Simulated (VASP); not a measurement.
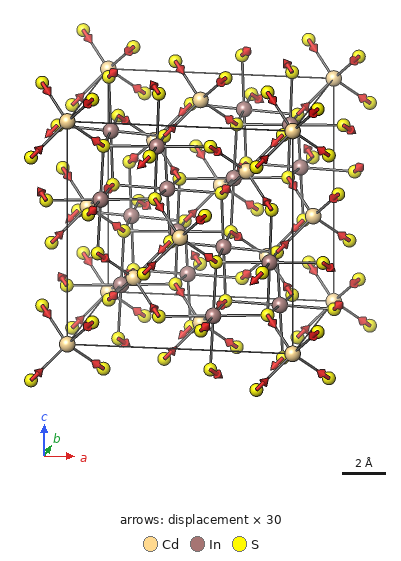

This is a relaxation of a crystal of CdIn2S4 (set up in Fd-3m). The starting structure is drawn; red arrows show the displacements (the part carried along by the change of the cell is left out), magnified 30 times.

Style: ball-and-stick. Shown: the conventional cell (4 times the calculation's cell), slightly off an axis. Lengths and directions refer to the drawn axes.

The run lets cell and atoms move.

Level of theory: Kohn-Sham DFT of a periodic cell, PBEsol, VASP PAW PBE potentials, recommended (VASP 6.6.1).

The input:
```
PREC     = Accurate       # precision mode
ENCUT    = 600            # plane-wave cutoff, eV
EDIFF    = 1E-6           # SCF threshold, eV
ISMEAR   = 0              # smearing method
SIGMA    = 0.03           # smearing width, eV
LREAL    = False          # projectors in reciprocal space
LASPH    = True           # aspherical terms in the spheres
NELM     = 80             # most SCF steps
ALGO     = Normal         # electronic algorithm
ISIF     = 3              # what is computed and relaxed
LWAVE    = False          # write WAVECAR
LCHARG   = False          # write CHGCAR
GGA      = PS             # functional
IBRION   = 2              # ionic algorithm
NSW      = 90             # ionic steps
EDIFFG   = -0.01          # ionic threshold
KPAR     = 8
```

Command:
```bash
cat potpaw_PBE.64/Cd/POTCAR potpaw_PBE.64/In_d/POTCAR potpaw_PBE.64/S/POTCAR > POTCAR
mpirun -np 8 vasp_std > vasp.out
```

Q: Atoms of which element are displaced furthest, and by how much?

A: Sulfur: up to 0.030 Å, against 0.000 Å for indium.

Q: What happened in the run?

A: The energy falls by 90.2 meV per cell of the calculation in 4 geometry steps. Largest force component: 0.29 eV/Å at the start, 0.00034 eV/Å at the end. The pressure goes from 1.83 to 0.00 GPa. The largest moves relative to the cell, 0.030 Å, are those of S atoms. In and Cd stay in place. The drawn cell changes as follows: a = b = c 10.797 → 10.857 Å (+0.6 %); the volume changes by +1.7 %. Near-neighbour distances that change, for instance: In–S 2.586 → 2.616 Å, Cd–S 2.543 → 2.527 Å. The space group stays Fd-3m (No. 227).

The PBEsol cell relaxation behind this (14 atoms in its input) took 5 min of wall time on 8 MPI ranks of Intel Xeon 6975P-C (Granite Rapids). The host was shared with other jobs.
